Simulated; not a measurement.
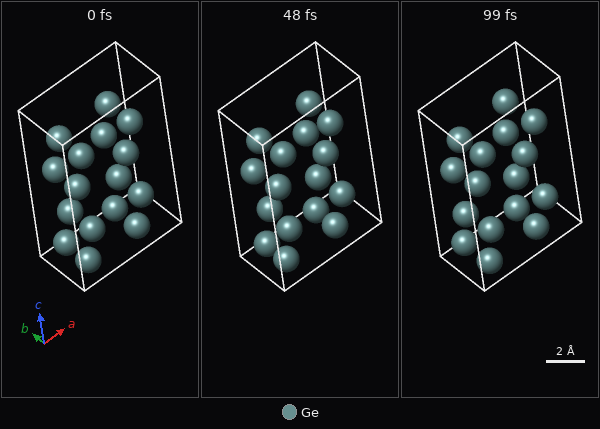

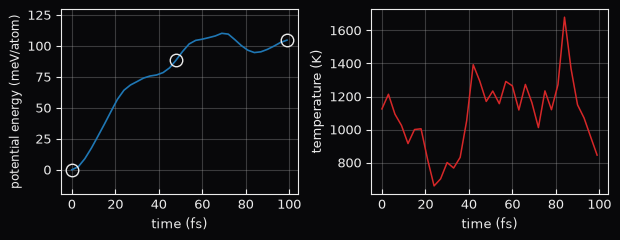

First-principles dynamics of a 16-atom cell of Ge (set up in Fd-3m), 99 fs long. Frames and the history of the run. A spheres-only model of the reduced simulation cell, seen slightly off an axis. Lengths and directions refer to the drawn axes.

The calculation used DFT PBEsol, scalar-relativistic, plane waves, PAW. Run with plane-wave cutoff 420 eV; k-point mesh 2 × 2 × 2; Fermi-Dirac smearing 0.103 eV; volume 1.04 times that of the reference cell; Langevin thermostat (NVT); set temperature 1200 K; time step 3 fs; friction 0.05 per fs.

Q: What do the frames and curves show?

A: In the second half of the run the atoms are, in the root-mean-square, this far from where they began (common drift taken out): Ge 0.17 Å. The run lasts only 99 fs, too short to tell vibration from diffusion. Over the second half the temperature averages 1189 K (spread ±178 K). The potential energy in the second half lies on average 102 meV per atom above the first frame. The mean pressure there is 0.1 GPa.

The run took 100 s on 4 threads of Intel(R) Xeon(R) 6975P-C (Granite Rapids) (shared host), peak memory 1.3 GiB.
